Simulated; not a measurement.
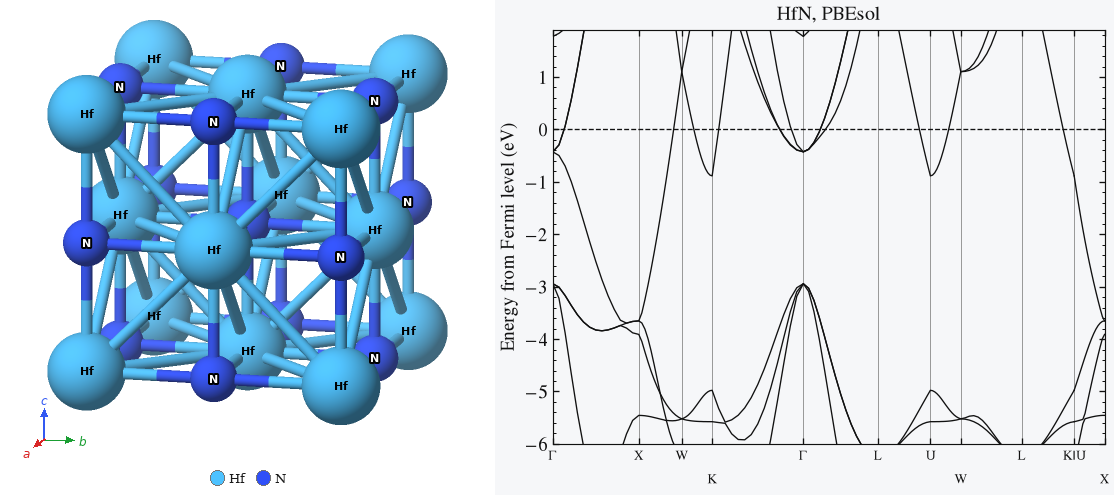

Band structure of rocksalt HfN, space group Fm-3m, 2 atoms in the primitive cell (cubic a = 4.512 Å), beside the structure. Computed with an electronic-structure code: PBEsol, built-in PAW, no spin polarisation, no spin-orbit coupling, 10×10×10 k mesh, 420 eV cutoff, Fermi-Dirac smearing of 0.05 eV. Energies are counted from the Fermi level.

A metal: 3 bands cross the Fermi level along this path. Bands cross the Fermi level on Γ–X, X–W, W–K, K–Γ, Γ–L, L–U, U–W and L–K, and not on W–L and U–X.

Spin-orbit coupling is left out, which matters for Hf. The PAW data sets were made with another functional.

The PBEsol band structure behind this took 2 s on 2 threads of Intel Xeon Platinum 8259CL (Skylake/Cascade Lake). Shared host; development build.
